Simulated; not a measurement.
## Nudged elastic band, with input and output: Hf4S8F (charge −1) (part 2 of 2)

The same run, continued: Hf4S8F (defect cell, 13 atoms in the cell, total charge −1); DFT PBE+D3(BJ), scalar-relativistic, plane waves, PAW, no spin polarisation; cutoff 420 eV, 3×3×3 k-mesh, Gaussian smearing of 0.02 eV. The structure derives from a Materials Project entry. It belongs to a series of runs on one base structure; here: climbing-image band for the jump of F by 3.61 A.

Geometry of the input (Å; fractional positions):
```
1.8029  -3.1228  5.7704
1.8029  -3.1228  -5.7704
3.6059  6.2455  0.0000
Hf 0.4948  0.4948  0.5000
Hf 0.0052  1.0052  0.5000
Hf 0.4458  0.5637  0.0094
Hf 0.0542  0.9366  -0.0093
S  0.0435  0.2629  0.3064
S  0.5523  0.8283  0.3806
S  0.0121  0.2388  0.8353
S  0.5965  0.8232  0.8353
S  0.4879  0.2614  0.1646
S  0.9033  0.6768  0.1646
S  0.4565  0.2371  0.6937
S  0.9477  0.6718  0.6195
F  0.2501  0.7502  0.0002
```

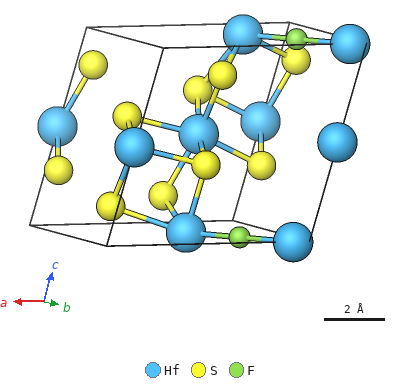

The structure as given in the input (ball-and-stick view of the cell of the calculation, seen at an oblique angle).

**Output, continued**
```
--- Forces (eV/Å), atoms counted from 1 ---
  atom   1  Hf    -0.00000092    -0.00000042    -0.00000280
  atom   2  Hf     0.00000137     0.00000064     0.00000206
  atom   3  Hf    -0.00000094     0.00000164     0.00000043
  atom   4  Hf     0.00000107    -0.00000170     0.00000009
  atom   5  S      0.00003209     0.00002249    -0.00010066
  atom   6  S      0.00004702     0.00001686    -0.00010266
  atom   7  S      0.00021829     0.00012584    -0.00015867
  atom   8  S      0.00141849     0.00084414     0.00040396
  atom   9  S     -0.00141928    -0.00084462    -0.00040408
  atom  10  S     -0.00021813    -0.00012553     0.00015959
  atom  11  S     -0.00004723    -0.00001589     0.00010270
  atom  12  S     -0.00003149    -0.00002338     0.00010040
  atom  13  F      0.00000097     0.00000050     0.00000047
  max |Σ_I F_I| component: 1.30e-6 eV/Å
--- Band table (eV; the first three rows and the last of 14) ---
  k-point 0: bands = ["-52.0506", "-51.9309", "-51.9271", "-51.7174", "-20.8123", "-20.7831", "-20.7590", "-20.7141", "-20.6347", "-20.6346", "-20.5910", "-20.5805", "-20.5776", "-20.4927", "-20.4289", "-20.3804", "-12.8008", "-3.4667", "-2.7612", "-2.3934", "-2.1348", "-2.1090", "-2.0832", "-2.0778", "-2.0503", "-1.9867", "-1.9809", "-1.9708", "-1.9708", "-1.9236", "-1.8941", "-1.8900", "-1.8651", "-1.8638", "-1.8629", "-1.8586", "-1.8563", "-1.8516", "-1.8476", "-1.8468", "-1.8388", "-1.8320", "-1.7698", "-1.7047", "-1.6914", "-1.6512", "-1.6469", "-1.6244", "-1.6238", "-1.5519", "-1.3769", "-1.3065", "-1.2319", "3.8218", "4.4730", "4.6311", "4.8198", "5.2094", "5.2281", "5.2651", "6.6186", "6.6353", "6.6970", "7.0771", "7.1373", "7.2009", "7.2965", "7.3770", "7.4960", "7.5695", "7.5934", "8.2992", "8.5259", "8.6876", "8.7948", "9.0805", "9.5743", "9.7444", "9.7619", "10.7908", "10.8553", "11.2342", "11.8196", "11.8267", "11.8707", "12.6009", "13.8303", "13.8484", "14.0291", "14.0690", "14.0711", "14.1646", "15.1500", "15.2117", "15.3738", "15.4237"]
  k-point 1: bands = ["-52.0506", "-51.9309", "-51.9271", "-51.7174", "-20.7748", "-20.7651", "-20.7387", "-20.7120", "-20.6598", "-20.6424", "-20.5957", "-20.5839", "-20.5771", "-20.5116", "-20.4372", "-20.3949", "-12.8002", "-3.2486", "-2.8358", "-2.4169", "-2.1979", "-2.1109", "-2.0916", "-2.0654", "-2.0537", "-1.9865", "-1.9809", "-1.9708", "-1.9707", "-1.8997", "-1.8660", "-1.8637", "-1.8634", "-1.8591", "-1.8570", "-1.8516", "-1.8493", "-1.8469", "-1.8407", "-1.8320", "-1.8203", "-1.8032", "-1.7528", "-1.7358", "-1.6796", "-1.6514", "-1.6475", "-1.6260", "-1.6246", "-1.5538", "-1.4773", "-1.3792", "-1.3773", "3.3262", "4.9352", "5.1437", "5.2209", "5.2649", "5.4611", "5.8898", "6.3659", "6.4605", "6.5892", "6.9416", "6.9716", "7.0014", "7.2975", "7.3706", "7.4751", "7.6509", "7.8212", "7.9339", "8.1226", "8.4400", "8.5669", "8.7690", "8.9586", "9.1310", "9.3927", "10.8408", "11.1877", "11.7062", "11.7252", "12.0483", "12.6053", "13.1247", "13.2858", "13.4083", "13.5431", "13.9163", "13.9722", "14.1326", "14.9779", "15.1956", "15.4288", "15.6340"]
  k-point 2: bands = ["-52.0506", "-51.9300", "-51.9281", "-51.7174", "-20.7915", "-20.7574", "-20.7202", "-20.7126", "-20.6565", "-20.6363", "-20.6126", "-20.5930", "-20.5807", "-20.5007", "-20.4452", "-20.3867", "-12.7975", "-3.3741", "-2.7345", "-2.2636", "-2.2159", "-2.1470", "-2.1162", "-2.0623", "-1.9991", "-1.9867", "-1.9807", "-1.9708", "-1.9707", "-1.9199", "-1.8991", "-1.8650", "-1.8627", "-1.8607", "-1.8589", "-1.8534", "-1.8498", "-1.8465", "-1.8428", "-1.8395", "-1.8102", "-1.7831", "-1.7520", "-1.7186", "-1.6588", "-1.6512", "-1.6454", "-1.6255", "-1.6244", "-1.5926", "-1.4972", "-1.4328", "-1.4072", "3.2427", "4.7548", "5.0603", "5.3525", "5.5003", "5.6933", "6.0515", "6.2505", "6.5143", "6.7239", "6.9117", "7.0290", "7.1585", "7.3587", "7.3988", "7.5673", "7.6269", "7.7587", "7.8212", "8.1835", "8.2446", "8.3651", "8.5559", "8.7818", "8.9774", "9.2506", "10.5239", "11.3465", "11.8115", "11.9294", "12.1112", "12.6011", "13.0934", "13.3031", "13.4082", "13.6155", "13.8649", "13.9820", "14.0415", "14.8906", "15.3320", "15.4270", "15.6127"]
  k-point 13: bands = ["-52.0506", "-51.9309", "-51.9271", "-51.7174", "-20.7748", "-20.7651", "-20.7389", "-20.7121", "-20.6599", "-20.6424", "-20.5959", "-20.5838", "-20.5771", "-20.5116", "-20.4372", "-20.3949", "-12.7949", "-3.4569", "-2.4890", "-2.3792", "-2.1921", "-2.1753", "-2.1241", "-2.1033", "-1.9923", "-1.9866", "-1.9808", "-1.9709", "-1.9707", "-1.8883", "-1.8657", "-1.8636", "-1.8630", "-1.8591", "-1.8569", "-1.8513", "-1.8468", "-1.8467", "-1.8401", "-1.8320", "-1.8156", "-1.7983", "-1.7778", "-1.6998", "-1.6540", "-1.6467", "-1.6446", "-1.6284", "-1.6243", "-1.6120", "-1.5309", "-1.4656", "-1.4174", "3.1545", "4.7307", "4.9442", "5.5652", "5.9176", "5.9673", "6.0397", "6.3111", "6.3397", "6.8156", "6.9549", "6.9945", "7.1017", "7.1073", "7.2994", "7.3916", "7.7002", "7.7478", "7.8921", "8.0678", "8.2773", "8.3077", "8.5780", "8.6175", "9.1593", "9.2702", "9.8827", "11.1805", "11.6670", "12.0704", "12.5187", "12.6381", "13.2656", "13.3158", "13.5748", "13.7241", "13.8756", "13.9445", "14.1137", "14.9330", "15.1895", "15.4595", "15.5873"]
this run last wrote the band of iteration 6 to [file]
--- NEB band (7 images, 6 band iterations, 259 SCF iterations) ---
  forward barrier  = 2.921778 eV
  backward barrier = 2.921778 eV
  lagrangian_above_aufbau_ev (what the smearing adds, to first order; not taken off the barriers): saddle image -0.000836 eV, end points -0.000000 and -0.000000 eV
  climbing image's point = of an order that was not read
  energies are F+E_penalty+E_count in eV, relative to image 0
  image     s (Å)  Δ vs image 0  max|band force component| (eV/Å)
      0    0.0000      0.000000                                 —
      1    0.7525      0.834247                          2.463e-2
      2    1.5050      2.310965                          1.915e-2
  *   3    2.2576      2.921778                          1.419e-3
      4    3.0103      2.310965                          1.915e-2
      5    3.7628      0.834247                          2.463e-2
      6    4.5153     -0.000000                                 —
  climbing-image geometry (image 3):
  cell:  # Å, volume = 259.9046 Å³
    - [1.802931428, -3.1227688359, 5.7703877395]
    - [1.802931428, -3.1227688359, -5.7703877395]
    - [3.6058628561, 6.2455376718, 0.0]
  atoms:
    - { symbol: Hf, position: [0.5000000069644384, 0.5000000031785832, 0.5000000015120296] }
    - { symbol: Hf, position: [5.568066729910726e-9, 1.000000000114486, 0.500000011915936] }
    - { symbol: Hf, position: [0.4999999872727756, 0.4999999924802532, -3.598122882975119e-9] }
    - { symbol: Hf, position: [3.5820750809989477e-9, 1.000000007256781, -4.39961522769039e-9] }
    - { symbol: S, position: [0.036260705668915455, 0.29183263951704763, 0.33502073826138523] }
    - { symbol: S, position: [0.5431878695122092, 0.7987597338078984, 0.33502047861633555] }
    - { symbol: S, position: [0.03849584940964057, 0.29401590079846107, 0.83251165499448] }
    - { symbol: S, position: [0.5531235636265731, 0.7706005196162623, 0.8237234608846548] }
    - { symbol: S, position: [0.4468764421248591, 0.22939947671230035, 0.17627654388981273] }
    - { symbol: S, position: [0.9615041356673316, 0.705984110977303, 0.1674883426654829] }
    - { symbol: S, position: [0.4568121318658377, 0.20124026685605126, 0.6649795206163613] }
    - { symbol: S, position: [0.9637392980563322, 0.7081673495248428, 0.6649792665909752] }
    - { symbol: F, position: [0.5000000006809465, 0.9999999991597316, -1.1949714218140173e-8] }
```

**The last band as extended XYZ (Å, eV, eV/Å)**
```
13
Lattice="1.8029 -3.1228 5.7704 1.8029 -3.1228 -5.7704 3.6059 6.2455 0.0000" Properties=species:S:1:pos:R:3:forces:R:3 image=0 energy=-70921.84431
Hf    3.5872    0.0326    0.0004   -0.0020   0.0034  -0.0009
Hf    3.6246   -0.0328   -5.7705    0.0032  -0.0026   0.0000
Hf    1.8538   -3.0936   -0.6804    0.0050   0.0025   0.0045
Hf    1.7527   -3.1520   -5.0918   -0.0056  -0.0026  -0.0023
S     1.6571    0.9565   -1.2663    0.0035   0.0015  -0.0030
S     3.8618   -1.9340   -1.5926    0.0010   0.0003   0.0061
S     3.4644    4.4334   -1.3083   -0.0041   0.0041   0.0000
S     5.5717    0.7832   -1.3081    0.0013  -0.0049   0.0000
S     1.9443   -1.3117    1.3070    0.0050  -0.0026   0.0000
S     3.4426   -3.9062    1.3072   -0.0016   0.0051  -0.0002
S     3.7518    2.1662    1.2661   -0.0028  -0.0023   0.0018
S     5.1536   -1.1883    1.5926   -0.0013  -0.0014  -0.0074
F     1.8041   -3.1225   -2.8861   -0.0016  -0.0005   0.0015
13
Lattice="1.8029 -3.1228 5.7704 1.8029 -3.1228 -5.7704 3.6059 6.2455 0.0000" Properties=species:S:1:pos:R:3:forces:R:3 image=1 energy=-70921.01006
Hf    3.5716    0.0595   -0.0001    0.0195  -0.0338   0.0002
Hf    3.5934    0.0217   -5.7706    0.0572  -0.0991   0.0001
Hf    1.8343   -3.1289   -0.4278    0.1138  -0.2103  -0.8075
Hf    1.7926   -3.1528   -5.3436    0.1248  -0.2030   0.8045
S     1.7080    1.0404   -1.3705   -0.0657  -0.1611   0.1685
S     3.7428   -1.9743   -1.5342    0.2348   0.0924  -0.0901
S     3.5295    4.2897   -1.4250   -0.0832   0.1499   0.1034
S     5.5104    0.7819   -1.2859    0.2749  -0.3191  -0.0197
S     1.9763   -1.2584    1.2853    0.1378  -0.3974   0.0198
S     3.5349   -4.0345    1.4244   -0.0883   0.1467  -0.1036
S     3.6540    2.1639    1.3699    0.1724  -0.0236  -0.1688
S     5.2475   -1.1056    1.5338   -0.1964  -0.1570   0.0907
F     2.0742   -3.5923   -2.8848   -0.7016   1.2153   0.0024
13
Lattice="1.8029 -3.1228 5.7704 1.8029 -3.1228 -5.7704 3.6059 6.2455 0.0000" Properties=species:S:1:pos:R:3:forces:R:3 image=2 energy=-70919.53334
Hf    3.5868    0.0331   -0.0001    0.0094  -0.0161  -0.0001
Hf    3.5899    0.0278   -5.7705    0.0033  -0.0059   0.0000
Hf    1.8144   -3.0961   -0.1276    0.0676  -0.0361  -0.2765
Hf    1.7741   -3.1193   -5.6431   -0.0026  -0.0763   0.2763
S     1.7574    1.0585   -1.4317   -0.0392  -0.1030   0.0931
S     3.6800   -2.0490   -1.5029    0.1540   0.0152  -0.0629
S     3.5832    4.1933   -1.4648    0.0130  -0.0246   0.0182
S     5.4321    0.8641   -1.2808    0.1978  -0.3728  -0.0655
S     1.9444   -1.1496    1.2805    0.2237  -0.3578   0.0655
S     3.5916   -4.1293    1.4645    0.0148  -0.0235  -0.0182
S     3.6135    2.1301    1.4315    0.1088  -0.0174  -0.0931
S     5.3433   -1.0887    1.5027   -0.0901  -0.1258   0.0630
F     2.3583   -4.0845   -2.8852   -0.6605   1.1441   0.0002
13
Lattice="1.8029 -3.1228 5.7704 1.8029 -3.1228 -5.7704 3.6059 6.2455 0.0000" Properties=species:S:1:pos:R:3:forces:R:3 image=3 energy=-70918.92253
Hf    3.6059    0.0000    0.0000    0.0000   0.0000   0.0000
Hf    3.6059    0.0000   -5.7704    0.0000   0.0000   0.0000
Hf    1.8029   -3.1228    0.0000    0.0000   0.0000   0.0000
Hf    1.8029   -3.1228   -5.7704    0.0000   0.0000   0.0000
S     1.7996    1.0678   -1.4747    0.0000   0.0000  -0.0001
S     3.6275   -2.0982   -1.4747    0.0000   0.0000  -0.0001
S     3.6014    4.1611   -1.4745    0.0002   0.0001  -0.0002
S     5.3568    1.0109   -1.2549    0.0014   0.0008   0.0004
S     1.8549   -1.0109    1.2549   -0.0014  -0.0008  -0.0004
S     3.6103   -4.1611    1.4745   -0.0002  -0.0001   0.0002
S     3.5842    2.0982    1.4747    0.0000   0.0000   0.0001
S     5.4122   -1.0678    1.4747    0.0000   0.0000   0.0001
F     2.7044   -4.6842   -2.8852    0.0000   0.0000   0.0000
13
Lattice="1.8029 -3.1228 5.7704 1.8029 -3.1228 -5.7704 3.6059 6.2455 0.0000" Properties=species:S:1:pos:R:3:forces:R:3 image=4 energy=-70919.53334
Hf    3.6249   -0.0331    0.0001   -0.0094   0.0161   0.0001
Hf    3.6218   -0.0278   -5.7703   -0.0033   0.0059   0.0000
Hf    1.7914   -3.1495    0.1276   -0.0676   0.0361   0.2765
Hf    1.8317   -3.1262   -5.8977    0.0026   0.0763  -0.2763
S     1.8684    1.0887   -1.5027    0.0901   0.1258  -0.0630
S     3.5983   -2.1301   -1.4315   -0.1088   0.0174   0.0931
S     3.6201    4.1293   -1.4645   -0.0148   0.0235   0.0182
S     5.2673    1.1496   -1.2805   -0.2237   0.3578  -0.0655
S     1.7796   -0.8641    1.2808   -0.1978   0.3728   0.0655
S     3.6285   -4.1933    1.4648   -0.0130   0.0246  -0.0182
S     3.5317    2.0490    1.5029   -0.1540  -0.0152   0.0629
S     5.4543   -1.0585    1.4317    0.0392   0.1030  -0.0931
F     3.0505   -5.2838   -2.8851    0.6605  -1.1441  -0.0002
13
Lattice="1.8029 -3.1228 5.7704 1.8029 -3.1228 -5.7704 3.6059 6.2455 0.0000" Properties=species:S:1:pos:R:3:forces:R:3 image=5 energy=-70921.01006
Hf    3.6401   -0.0595    0.0001   -0.0195   0.0338  -0.0002
Hf    3.6183   -0.0217   -5.7701   -0.0572   0.0991  -0.0001
Hf    1.7716   -3.1167    0.4278   -0.1138   0.2103   0.8075
Hf    1.8133   -3.0927   -6.1972   -0.1248   0.2030  -0.8045
S     1.9642    1.1056   -1.5338    0.1964   0.1570  -0.0907
S     3.5578   -2.1639   -1.3699   -0.1724   0.0236   0.1688
S     3.6768    4.0345   -1.4244    0.0883  -0.1467   0.1036
S     5.2354    1.2584   -1.2853   -0.1378   0.3974  -0.0198
S     1.7014   -0.7819    1.2859   -0.2749   0.3191   0.0197
S     3.6823   -4.2897    1.4250    0.0832  -0.1499  -0.1034
S     3.4690    1.9743    1.5342   -0.2348  -0.0923   0.0901
S     5.5037   -1.0404    1.3705    0.0657   0.1611  -0.1685
F     3.3346   -5.7760   -2.8856    0.7016  -1.2153  -0.0024
13
Lattice="1.8029 -3.1228 5.7704 1.8029 -3.1228 -5.7704 3.6059 6.2455 0.0000" Properties=species:S:1:pos:R:3:forces:R:3 image=6 energy=-70921.84431
Hf    3.6245   -0.0326   -0.0004    0.0020  -0.0034   0.0009
Hf    3.5871    0.0328   -5.7703   -0.0032   0.0026   0.0000
Hf    1.7521   -3.1519    0.6804   -0.0050  -0.0025  -0.0045
Hf    1.8532   -3.0935   -6.4490    0.0056   0.0026   0.0023
S     2.0581    1.1883   -1.5926    0.0013   0.0014   0.0074
S     3.4600   -2.1662   -1.2661    0.0028   0.0023  -0.0018
S     3.7692    3.9062   -1.3072    0.0016  -0.0051   0.0002
S     5.2674    1.3117   -1.3070   -0.0050   0.0026   0.0000
S     1.6400   -0.7832    1.3081   -0.0013   0.0049   0.0000
S     3.7474   -4.4334    1.3083    0.0041  -0.0041   0.0000
S     3.3500    1.9340    1.5926   -0.0010  -0.0003  -0.0061
S     5.5546   -0.9565    1.2663   -0.0035  -0.0015   0.0030
F     3.6047   -6.2458   -2.8843    0.0016   0.0005  -0.0015
```

**Results in brief**

```json
{"quantity": "outcome", "value": "converged"}
{"quantity": "barrier, forward", "value": "2.922 eV"}
{"quantity": "barrier, backward", "value": "2.922 eV"}
{"quantity": "electrons treated", "value": "160"}
{"quantity": "wall time", "value": "7 min (CPU time 18 min)"}
{"quantity": "peak memory", "value": "2.1 GiB"}
```

**Notes**

Spin–orbit coupling is left out, which matters for Hf. The order of the saddle point was not checked.

Hardware: 4 threads of Arm Neoverse V2. The host was shared with other jobs. The program was a development build.
